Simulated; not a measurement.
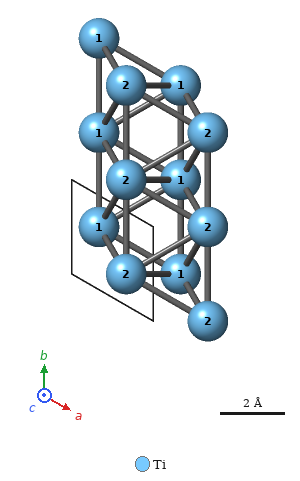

Solid Ti (P6_3/mmc): the cell is strained in shear in the xy plane, with the atoms kept at their fractional coordinates. x, y and z are the Cartesian axes of the input. The picture shows the reference cell. The picture is a ball-and-stick view of the cell of the calculation, repeated 2 × 3 × 2 with one cell outlined, seen along the c axis.

The calculation used an electronic-structure code, DFT PBE, scalar-relativistic, plane waves, PAW. Settings: plane-wave cutoff 420 eV; k-point mesh 18 × 18 × 10; occupations gaussian; smearing width 0.15 eV; no spin polarisation. Energies (free energies at the smearing named) are counted from the cell as listed in its source, which wasn't relaxed.

```
Ti
1.0
     2.95000    0.00000    0.00000
    -1.47500    2.55477    0.00000
     0.00000    0.00000    4.68600
Ti
2
Direct
  0.33333 0.66667 0.25000
  0.66667 0.33333 0.75000
```

### What energies does the calculation give (the strain: −0.0600, −0.0450, −0.0300, −0.0150, 0.0000, 0.0075, 0.0150, 0.0225, 0.0300, 0.0375, 0.0450, 0.0525, 0.0600)?

| engineering shear strain | ΔE (meV/atom) |
| --- | --- |
| −0.0600 | 12.2 |
| −0.0450 | 6.9 |
| −0.0300 | 3.1 |
| −0.0150 | 0.8 |
| 0.0000 | 0.0 |
| 0.0075 | 0.2 |
| 0.0150 | 0.8 |
| 0.0225 | 1.7 |
| 0.0300 | 3.1 |
| 0.0375 | 4.8 |
| 0.0450 | 6.9 |
| 0.0525 | 9.4 |
| 0.0600 | 12.2 |

Points that are alike by symmetry were computed once.

The lowest computed point lies at the strain 0.00 (0.0 meV/atom). The end points stand at 12.2 meV/atom (−0.06) and 12.2 meV/atom (0.06). The unrelaxed reference is under a pressure of −1.6 GPa. The distortion takes the space group from P6_3/mmc to P2_1/m. At the strain −0.06 the cell of the drawing goes a 2.950 → 2.951 Å, b 2.950 → 3.027 Å, γ 120.0° → 122.6°.

The computed profile (hollow markers are points alike by symmetry):

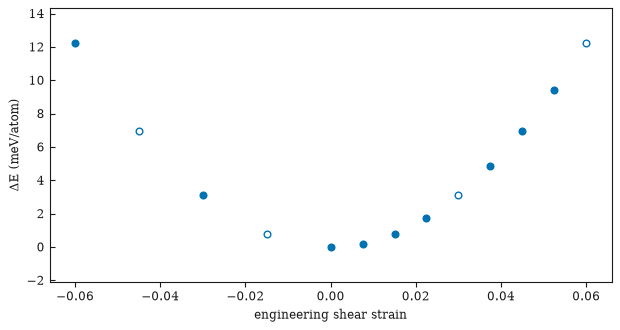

Cost: 9 of the runs behind this (PBE single point; inputs of 2 atoms) took 7.7 to 25 s of wall time each (median 18 s), on one thread of Intel Xeon Platinum 8488C (Sapphire Rapids). Launch command: `dft run input.yaml --threads 1 --pin off --max-ram 2560MiB --backend cpu --events-out ev --progress --plain --runs-dir out`. The hosts were shared with other jobs. The program was a development build.
